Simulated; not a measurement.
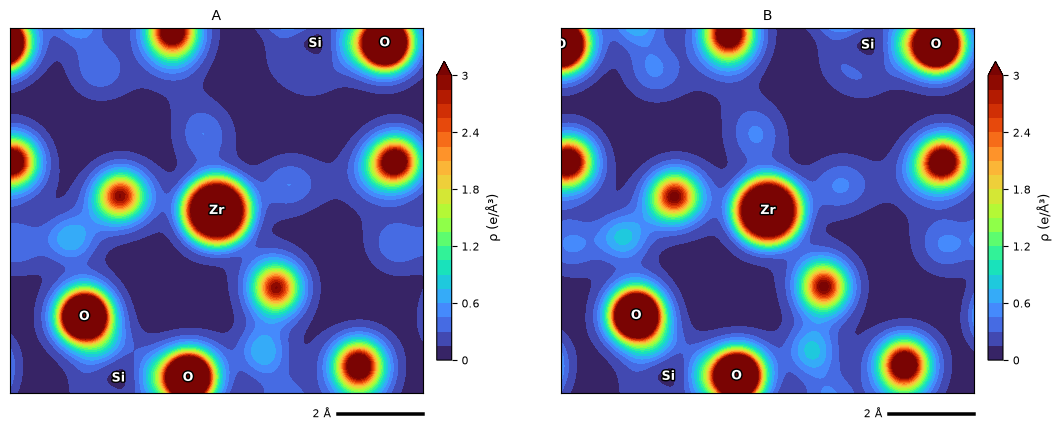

ZrSiO4. The valence charge density (pseudo) of two cells that differ in size and shape, on the (111) plane of each (indices in the axes of the calculation cell), at one length scale and on one colour scale; one has 10.4 and the other 10.9 Å³ an atom.

Method: DFT LDA, scalar-relativistic, plane waves, PAW.

In a PAW calculation such maps are meaningful between the atoms, not at the nuclei.

The larger cell:

```xyz
12
Lattice="-3.2275 3.2275 3.1410 3.2275 -3.2275 3.1410 3.2275 3.2275 -3.1410" Properties=species:S:1:pos:R:3 pbc="T T T"
Zr    0.0000    3.2275    1.5705
Zr    0.0000    0.0000    0.0000
Si    3.2275    0.0000    1.5705
Si    0.0000    0.0000    3.1410
O     3.2275    2.0358   -1.1365
O     4.4191    0.0000    0.4340
O     0.0000    1.1916    2.0045
O     2.0358    0.0000    0.4340
O     3.2275    1.1916    2.7069
O     1.1916    0.0000    4.2774
O     3.2275   -1.1916    2.7069
O     2.0358    3.2275    1.1365
```

The smaller cell: a = 5.457 Å, b = 5.457 Å, c = 5.457 Å, α = 107.80°, β = 107.80°, γ = 112.87°.

Q: Which panel shows the smaller cell, and what does the compression change?

A: Panel B is the smaller cell, by 5 % in volume. From the larger cell to the smaller, the shortest Si–O contact goes from 1.65 to 1.61 Å, and the density at its midpoint from 1.2 to 1.3 e/Å³; the pressure goes from −7 to 6 GPa; the Kohn–Sham gap goes from 4.7 eV to 5.0 eV.

PAW datasets: the set soft_1.

Timing: of two timed runs behind this (LDA single point; inputs of 12 atoms), the shorter took 4.9 s of wall time and the longer 5.8 s, on 4 threads of Arm Neoverse V2. Launch command: `dft run input.yaml --threads 4 --pin off --max-ram 8192MiB --backend cpu --events-out ev --progress --plain --runs-dir out`. The hosts were shared, so the times are rough. The program was a development build.
